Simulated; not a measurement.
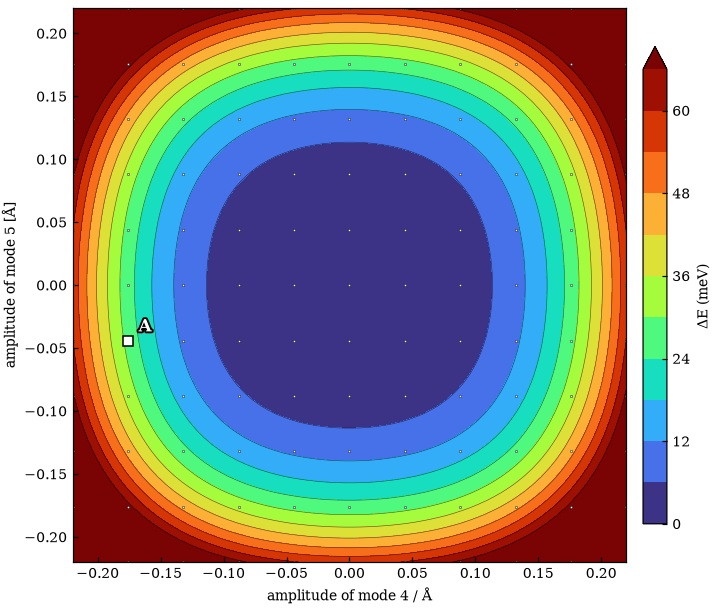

TePb (Fm-3m, No. 225; 2 atoms in the cell). 
- The energy is mapped over two normal modes frozen in (zone-centre modes of the 2-atom cell of this scan).
- The first coordinate is: amplitude of mode 4 (20 cm⁻¹), largest displacement; the second: amplitude of mode 5 (20 cm⁻¹), largest displacement.
- Nothing is relaxed (the cell and all other modes fixed).
- Grid: 11 × 11 points; 21 points were computed and 100 follow by symmetry.
- Points are written as (first, second).
- All energies are given in meV per cell relative to the lowest grid point.
- Method: DFT PBE, scalar-relativistic, plane waves, PAW. Settings: cutoff 420 eV, k-mesh 8×8×8, gaussian smearing 0.05 eV, no spin polarisation.

In the figure: filled contours, dots at the grid points, one colour for all values above the top of the scale, the point A. Between grid points the surface is interpolated.

Q: Is A at rest? If not, where is it pushed?

A: A, at (−0.176 Å, −0.044 Å), is not a stationary point. The computed force is 540 meV for each Å towards larger values of the first coordinate and 78 meV for each Å towards larger values of the second coordinate.

The run behind this (2 atoms in its input) took 7.3 min on one thread of Intel Xeon Platinum 8488C (Sapphire Rapids). Launch command: `dft run input.yaml --threads 1 --pin off --max-ram 2048MiB --backend cpu --events-out ev --progress --plain --runs-dir out`. The host was shared, so the time is rough. The program was a development build.
